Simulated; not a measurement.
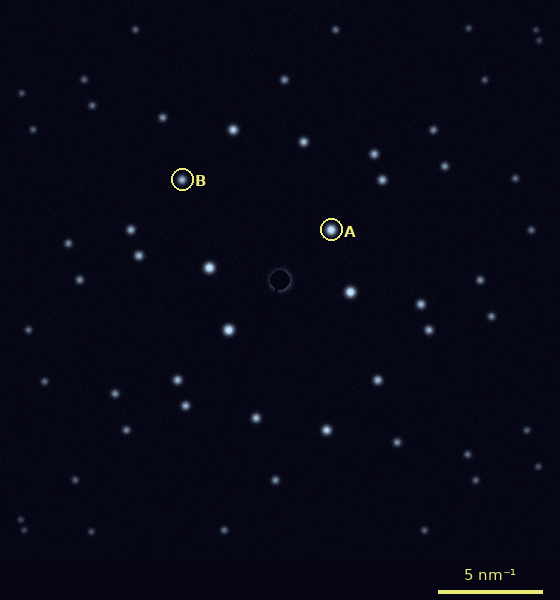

The pattern is a kinematic simulation for 120 kV electrons (no multiple scattering; isotropic B = 0.5 Å²). Two individuals of a reflection twin are superposed (a geometric construction: whether this twin forms is not tested). Crystal: Cd, space group P6_3/mmc (No. 194), a = 2.96 Å, c = 5.80 Å (hexagonal axes), zone axis [210]. Structure: the end point of a relaxation with DFT r2SCAN, scalar-relativistic, plane waves, PAW.

```
Cd
1.0
     2.96178    0.00000    0.00000
    -1.48089    2.56498    0.00000
     0.00000    0.00000    5.79702
Cd
2
Direct
  0.33333 0.66667 0.25000
  0.66667 0.33333 0.75000
```

In the first individual spot A is 0 0 -2 and spot B is -1 2 0.

On which plane is the crystal twinned?

Answer. (1-22). The spot positions of the combined pattern are mirror-symmetric about the row through 1 -2 2 (d = 1.319 Å), which both individuals share, while a single individual has only symmetry 2mm without that mirror line. Friedel's law adds a mirror line at right angles, along which no low-index reflection lies.

Which other reflections coincide?

Answer. Within the frame only the reflections of the common row coincide.

Timing: the r2SCAN cell relaxation behind this (2 atoms in its input) needed 2.1 min on one thread (processor not recorded). The program was a development build.
